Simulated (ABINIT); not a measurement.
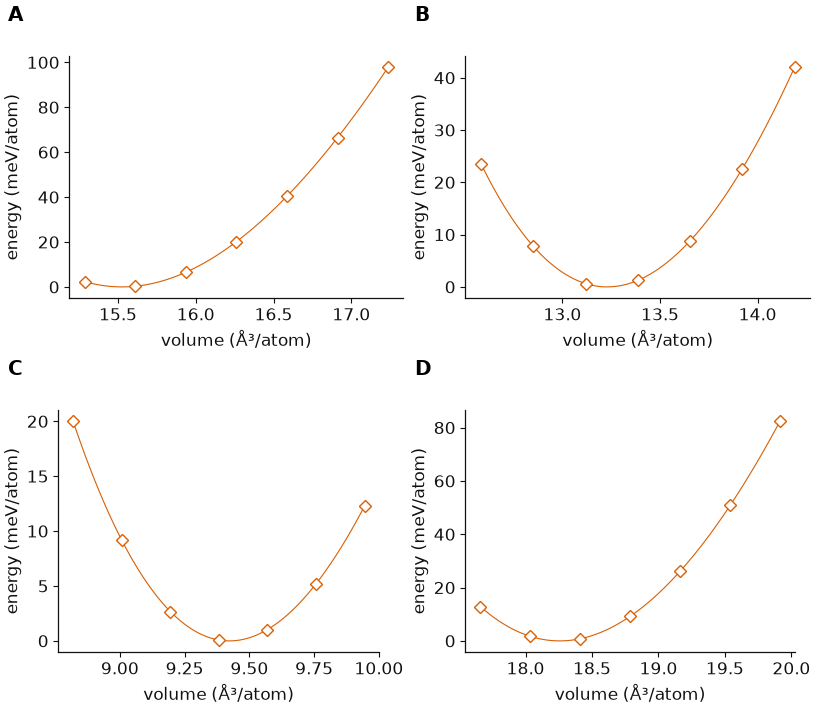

Each panel shows the energy against volume for one of these solids: AlRu, Pm-3m (No. 221); MgO₂, Pa-3 (No. 205); Ta, Fm-3m (No. 225); TiPt, Pm-3m (No. 221).

Calculation (ABINIT 10.8.3): plane-wave DFT, no spin polarisation; energies at scaled volumes of the given cell, shape and fractions fixed, counted from the fit's minimum, third-order Birch-Murnaghan fit. Level: PBEsol.

Q: Match the panels to the solids.

A: A is TiPt (energy from 0.29 meV/atom to 97.88 meV/atom, V0 15.53 Å³/atom, B0 202 GPa); B is AlRu (energy from 0.64 meV/atom to 42.04 meV/atom, V0 13.23 Å³/atom, B0 219 GPa); C is MgO₂ (energy from 0.07 meV/atom to 20.01 meV/atom, V0 9.423 Å³/atom, B0 149 GPa); D is Ta (energy from 0.79 meV/atom to 82.44 meV/atom, V0 18.26 Å³/atom, B0 201 GPa).

For AlRu, limits of the calculation: pressures at fixed basis lie under the slope of the energies.

For MgO₂, limits of the calculation: coarse k mesh; pressures at fixed basis lie under the slope of the energies; the atomic fractions, and in a volume scan the shape, are frozen while scaling, which makes layered, chain and framework solids too stiff.

For Ta, limits of the calculation: pressures at fixed basis lie under the slope of the energies.

For TiPt, limits of the calculation: pressures at fixed basis lie under the slope of the energies; spin-orbit coupling left out, heavy elements.

Run times: 4 timed runs behind this (PBEsol equation of state) took 40 s to 3.3 min of wall time each, on one thread of various AMD EPYC and Intel Xeon processors. Launch command: `abinit run.abi > log 2>&1`. The hosts were shared with other jobs.
